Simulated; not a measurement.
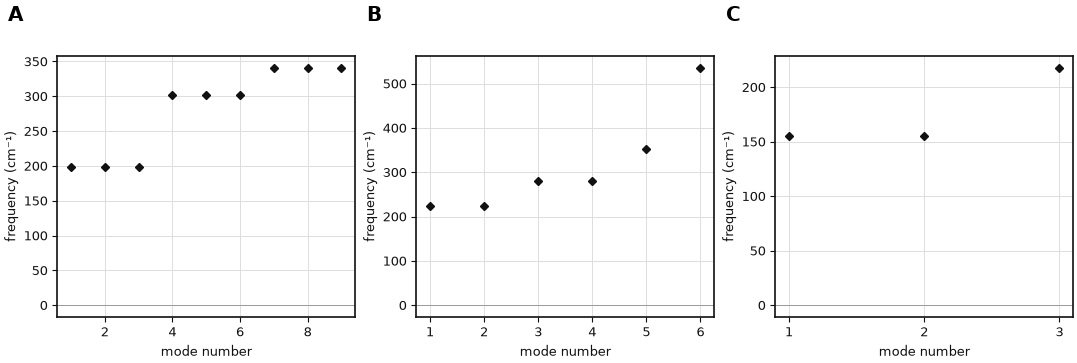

Each panel shows the zone-centre optical phonon frequencies (the three acoustic modes are left out) for one of these solids: FeSi₂, P4/mmm (No. 123), 12.5 Å³/atom; Li₃Pb, Fm-3m (No. 225), 18.2 Å³/atom; NbRh, P4/mmm (No. 123), 15.3 Å³/atom.

How it was computed, with an electronic-structure code: harmonic phonon frequencies at the zone centre with atoms at rest in the given cell, without the long-range term of polar modes, the three translations left out, imaginary frequencies are negative; plane waves with PAW datasets, Γ-centred k mesh. Level: PBEsol, no spin polarisation.

Which panel belongs to which solid?

A is Li₃Pb (modes from 198.4 to 341.1 cm⁻¹); B is FeSi₂ (modes from 224.0 to 536.0 cm⁻¹); C is NbRh (modes from 155.4 to 217.9 cm⁻¹).

For FeSi₂, limits of the calculation: metal sensitive to the k mesh; no spin polarisation, a magnetic state may lie lower; unstable at wavevector.

For Li₃Pb, limits of the calculation: metal sensitive to the k mesh.

For NbRh, limits of the calculation: metal sensitive to the k mesh.

Time and hardware: 3 timed runs behind this (PBEsol phonon) took 60 s to 3.4 min of wall time each, on one thread of various Arm Neoverse processors. Launch command: `dft run input.yaml --threads 1 --pin off --max-ram 3072MiB --backend cpu --events-out ev --progress --plain --runs-dir out`. The hosts were shared, and the program was a development build.
